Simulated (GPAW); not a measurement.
# TiS (P-6m2) in GPAW: single point with LDA+U

Aim: the single point of TiS with LDA+U.

Program: GPAW 26.7.0. These are calculated values, not measurements. Logs are shortened: lines on timing, memory, paths and dates and some standing lists are left out, and cuts for length are marked. The log counts tension as positive stress, the text compression.

### 1 The structure

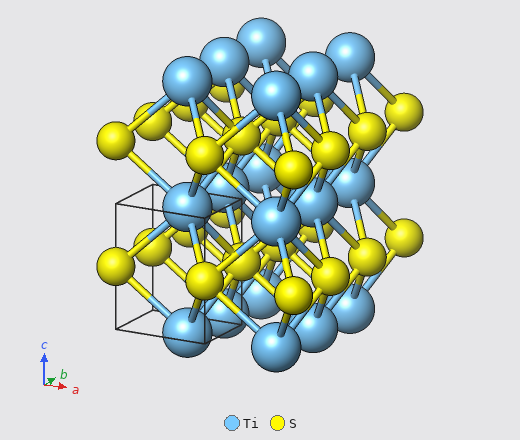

The structure, seen slightly off an axis (titanium blue, sulfur yellow).

The cell comes from a database or a generator and needn't be the stable form of this composition.

### 2 Single point, LDA+U

Contents of run.py:

```python
from ase.dft.bandgap import bandgap
from ase.io import read, write
from ase.units import GPa
from gpaw import GPAW, PW, setup_paths

setup_paths.insert(0, '.')

atoms = read('POSCAR')

calc = GPAW(mode=PW(500),
            xc='LDA',
            kpts={'size': (8, 8, 7), 'gamma': True},
            occupations={'name': 'fermi-dirac', 'width': 0.05},
            setups={'Ti': ':d,4.0'},
            nbands=19,
            maxiter=120,
            txt='gpaw.txt')
atoms.calc = calc
energy = atoms.get_potential_energy()
forces = atoms.get_forces()
stress = atoms.get_stress()
calc.write('gs.gpw')
write('result.traj', atoms)
print(f'Energy: {energy:.6f} eV')
print('Forces (eV/A):')
print(forces.round(4))
print('Stress (GPa):', (stress / GPa).round(3))
print('Fermi level:', round(calc.get_fermi_level(), 4), 'eV')
print(f'Gap: {bandgap(calc)[0]:.4f} eV, direct: {bandgap(calc, direct=True)[0]:.4f} eV')
```

Contents of POSCAR:

```
TiS
1.0
    3.2671707815      0.0000000000      0.0000000000
   -1.6335853908      2.8294528953      0.0000000000
    0.0000000000      0.0000000000      3.2170621100
Ti S
1 1
Direct
    0.6666666667      0.3333333333      0.0000000000
    0.0000000000      0.0000000000      0.5000000000
```

Potentials or basis: PAW data sets generated in the run's folder for this functional, pw.

Launch:

```bash
$ gpaw-setup -f LDA S Ti
$ OMP_NUM_THREADS=1 python run.py
```

gpaw.txt:

```text
__  _  _
 | _ |_)|_||  |
 |__||  | ||/\| - 26.7.0

Input parameters:
  mode=PW(ecut=500.0),
  kpts=MonkhorstPack(size=(8, 8, 7), gamma=True),
  maxiter=120,
  nbands=19,
  occupations=Occupations(name='fermi-dirac', width=0.05),
  setups={'Ti': ':d,4.0'},
  xc=XC(name='LDA')

Diagonalizing LCAO Hamiltonian
Converting LCAO to pw mode

       S

            Ti

Atoms  # Å, Bohr magnetons
|   | symbol |        x |        y |        z |    initial magnetic moments |
|---|--------|----------|----------|----------|-----------------------------|
| 0 |     Ti | 1.633585 | 0.943151 | 0.000000 | ( 0.0000,  0.0000,  0.0000) |
| 1 |      S | 0.000000 | 0.000000 | 1.608531 | ( 0.0000,  0.0000,  0.0000) |

Unit cell  # Å
| periodic |         x |        y |        z |  lengths |     angles |
|----------|-----------|----------|----------|----------|------------|
|      yes |  3.267171 | 0.000000 | 0.000000 | 3.267171 |  90.000000 |
|      yes | -1.633585 | 2.829453 | 0.000000 | 3.267171 |  90.000000 |
|      yes |  0.000000 | 0.000000 | 3.217062 | 3.217062 | 120.000000 |

Number of symmetries: 12
Symmetry operations  # r_c * U_cc + t_c -> r_c
|    | kind |            matrix            |
|----|------|------------------------------|
|  0 |  σ   |  1, 1, 0,  0,-1, 0,  0, 0, 1 |
|  1 |  C2  |  1, 1, 0,  0,-1, 0,  0, 0,-1 |
|  2 |  E   |  1, 0, 0,  0, 1, 0,  0, 0, 1 |
|  3 |  σ   |  1, 0, 0,  0, 1, 0,  0, 0,-1 |
|  4 |  C3  |  0, 1, 0, -1,-1, 0,  0, 0, 1 |
|  5 |  S3  |  0, 1, 0, -1,-1, 0,  0, 0,-1 |
|  6 |  σ   |  0,-1, 0, -1, 0, 0,  0, 0, 1 |
|  7 |  C2  |  0,-1, 0, -1, 0, 0,  0, 0,-1 |
|  8 |  σ   | -1, 0, 0,  1, 1, 0,  0, 0, 1 |
|  9 |  C2  | -1, 0, 0,  1, 1, 0,  0, 0,-1 |
| 10 |  C3  | -1,-1, 0,  1, 0, 0,  0, 0, 1 |
| 11 |  S3  | -1,-1, 0,  1, 0, 0,  0, 0,-1 |

BZ-sampling:
  Number of BZ points: 448
  Number of IBZ points: 40

  Monkhorst-Pack size: [8, 8, 7]
  Monkhorst-Pack shift: [0.0625, 0.0625, 0.0]

K-points  # in reciprocal-cell coordinates
|     |                                coordinates |     weight |
|-----|--------------------------------------------|------------|
|   0 | (  0.00000000,   0.00000000,   0.00000000) | 0.00223214 |
|   1 | (  0.00000000,   0.00000000,   0.14285714) | 0.00446429 |
|   2 | (  0.00000000,   0.00000000,   0.28571429) | 0.00446429 |
|   3 | (  0.00000000,   0.00000000,   0.42857143) | 0.00446429 |
|   4 | (  0.12500000,   0.00000000,   0.00000000) | 0.01339286 |
|   5 | (  0.12500000,   0.00000000,   0.14285714) | 0.02678571 |
|   6 | (  0.12500000,   0.00000000,   0.28571429) | 0.02678571 |
|   7 | (  0.12500000,   0.00000000,   0.42857143) | 0.02678571 |
|   8 | (  0.25000000,  -0.12500000,   0.00000000) | 0.01339286 |
|   9 | (  0.25000000,  -0.12500000,   0.14285714) | 0.02678571 |
| ... |                                            |            |
|  39 | (  0.50000000,   0.50000000,   0.42857143) | 0.01339286 |

Plane wave coefficients: 769
Cutoff: 500.0 eV

Spin-components: 1 (collinear spins)
Bands:           19
Projectors:      11
Spin-degeneracy: 2
Datatype:        complex128

Parallelization:
  kpt:    1
  domain: 1
  band:   1

Density:
  Valence electrons: 18.0
  Components: 1
  Grid points: [18 18 18]
  Charge: 0.0  # |e|

Potential:
  Grid points: [18 18 18]

species:
  Ti:
    name:    Titanium
    Z:       22.0
    valence: 12
    core:    10
    charge:  0.0  # [|e|]
    Hubbard: {U: 4.0,  # eV
              l: 2,
              scale: True}
    compensation charges:
      type: gauss
      rc: 0.38  # [Å]
      lmax: 2
    cutoffs:
      filter: 2.23  # [Å]
      core: 1.02  # [Å]
    projectors
    | kind |    occ | energy [eV] | rcut [Å] |
    |------|--------|-------------|----------|
    |   3s |  2.000 |     -62.257 |    1.270 |
    |   4s |  2.000 |      -4.593 |    1.270 |
    |   3p |  6.000 |     -38.791 |    1.058 |
    |   4p |  0.000 |      -1.536 |    1.058 |
    |   3d |  2.000 |      -4.463 |    1.058 |
    |    d |        |      22.748 |    1.058 |

    Using partial waves for Ti as LCAO basis

  S:
    name:    Sulfur
    Z:       16.0
    valence: 6
    core:    10
    charge:  0.0  # [|e|]
    compensation charges:
      type: gauss
      rc: 0.24  # [Å]
      lmax: 2
    cutoffs:
      filter: 1.77  # [Å]
      core: 1.66  # [Å]
    projectors
    | kind |    occ | energy [eV] | rcut [Å] |
    |------|--------|-------------|----------|
    |   3s |  2.000 |     -17.278 |    0.974 |
    |   3p |  4.000 |      -7.106 |    0.979 |
    |    s |        |       9.933 |    0.974 |
    |    p |        |      20.105 |    0.979 |
    |    d |        |       0.000 |    0.900 |

    Using partial waves for S as LCAO basis

Reference energy: -33998.532996  # eV

eigensolver:
  PPCG
  Converge bands: occupied
  niter=2

density mixing:
  MSR1-Mixer
  Pratt-step length: 0.05
  Maximum mixing coefficient: 0.75
  Old densities: 10
  SVD Regularization: 0.005
  Good broyden scale: 1.0
  Trust region scale: 1.0
  Backstep threshold: 4.0
  History deletion threshold: 6.0
  Fourier metric: weight=20.0, sigma=0.015

occupation numbers:
  Fermi-Dirac:
    width: 0.0500  # eV

poisson solver:
  ecut: 4000.0  # eV

xc functional:
  name: None

convergence criteria:
- Maximum [total energy] change in last 3 cyles: 0.0005 eV / valence electron
- Maximum integral of absolute [dens]ity change: 0.0001 electrons / valence electron
- Maximum integral of absolute [eigenst]ate change: 4e-08 eV^2 / valence electron
maximum number of iterations: 120

SCF iterations
|iter     | |      energy | eigst |  dens |
|---------|-|-------------|-------|-------|
|iter:   1| |  -12.633765 | +0.39 |       |
|iter:   2| |  -12.503698 | -2.14 | -1.17 |
|iter:   3| |  -12.175386 | -1.55 | -1.22 |
|iter:   4| |  -12.179362 | -3.21 | -1.71 |
|iter:   5| |  -12.186918 | -3.45 | -1.99 |
|iter:   6| |  -12.187905c| -4.34 | -2.67 |
|iter:   7| |  -12.188080c| -5.78 | -3.26 |
|iter:   8| |  -12.188135c| -6.12 | -3.65 |
|iter:   9| |  -12.188138c| -7.30 | -4.21c|
|iter:  10| |  -12.188138c| -8.13c| -4.83c|

Converged in 10 steps
Energy contributions relative to reference atoms: (reference = -33998.532996)

Energy contributions:
  Kinetic:           9.719967
  Coulomb:          -9.968220
  Zero:              0.049753
  External:          0.000000
  Xc:              -11.988157
  Entropy:          -0.002961
  Spinorbit:         0.000000
  ----------------------------
  Free energy:     -12.189619
  Extrapolated:    -12.188138

dipole moment: (-2.896972, -10.366888, -10.322741)  # |e|*Ang

Fermi level: 10.505
Eigenvalues  # (at kpt = [0.000, 0.000, 0.000])
| band index |      eig [eV] | occ [0-2] |
|------------|---------------|-----------|
|          0 |       -47.545 |     2.000 |
|          1 |       -24.140 |     2.000 |
|          2 |       -23.953 |     2.000 |
|          3 |       -23.953 |     2.000 |
|          4 |        -5.492 |     2.000 |
|          5 |         7.147 |     2.000 |
[... 9 lines left out ...]
|         15 |        18.489 |     0.000 |
|         16 |        18.489 |     0.000 |
|        ... |               |           |
|         18 |        23.939 |     0.000 |

No gap
No difference between direct/indirect transitions

Forces  # eV/Ang
|       x |        y |       z |
|---------|----------|---------|
| 0.00000 | -0.00000 | 0.00000 |  # Ti   0
| 0.00000 | -0.00000 | 0.00000 |  # S    1

Stress tensor  # eV/Ang^3
|        x |        y |        z |
|----------|----------|----------|
| 0.025813 | 0.000000 | 0.000000 |
| 0.000000 | 0.025813 | 0.000000 |
| 0.000000 | 0.000000 | 0.030798 |

# Writing to gs.gpw (mode='')
```

Wall time 17 s (1 thread of Arm Neoverse V1, shared host); peak memory 0.14 GiB.

What came out:

* Free energy: -12.1896 eV
* Pressure: -4.4 GPa
* Band gap on the k mesh: none (metal or under the smearing width)

Caveat: the cutoff is short for stress and forces, so pressures can be off by a GPa or more; U without spin polarisation on a metal has little footing.
